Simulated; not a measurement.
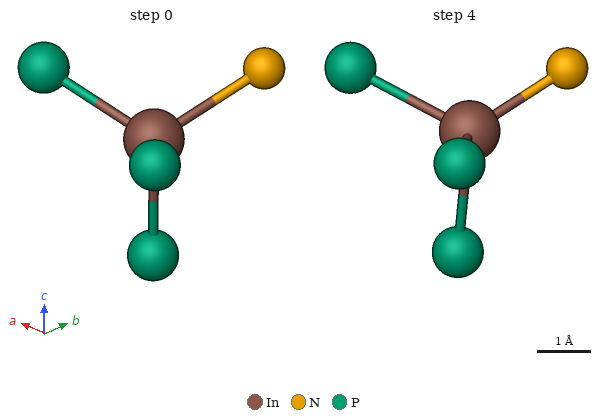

The structure of a defect cell of composition In₁₆P₁₅N before (left) and after (right) a relaxation, at one scale.

Style: ball-and-stick. Shown: the atoms within 4.2 Å of the atom that moves most (axes of the conventional cell (2 times the calculation's cell) (origin shifted)), from a free direction. Lengths and directions refer to the drawn axes.

Case: N on a P site (d), charge +0, atoms relaxed at the host's cell.

Level of theory: DFT PBE, scalar-relativistic, plane waves, PAW. (plane-wave cutoff 420 eV; k-point mesh 2 × 2 × 2; occupations gaussian; smearing width 0.02 eV; mesh shifted by (0.5, 0.5, 0.5); no spin polarisation; atoms relaxed in a fixed cell; force threshold 0.025 eV/Å; at most 45 steps)

Describe what moved and what it gained.

Answer. After 3 accepted moves (4 points after the start) the energy has fallen by 1.164 eV per cell of the calculation. Largest force component: 0.95 eV/Å at the start, 0.014 eV/Å at the end. 1 step only repeated the SCF at the same geometry. The largest moves, 0.30 Å, are those of In atoms. Largest moves by element: In 0.30 Å, P 0.07 Å. N stays in place. The cell stays as it was. Among the contacts that change: In–N 2.581 → 2.284 Å, In–P 2.581 → 2.630 Å. Bond angles that change, for instance: P–In–P 109.5° → 103.7°, N–In–P 109.5° → 114.7°. The run took roughly 100 core-seconds on a shared host.
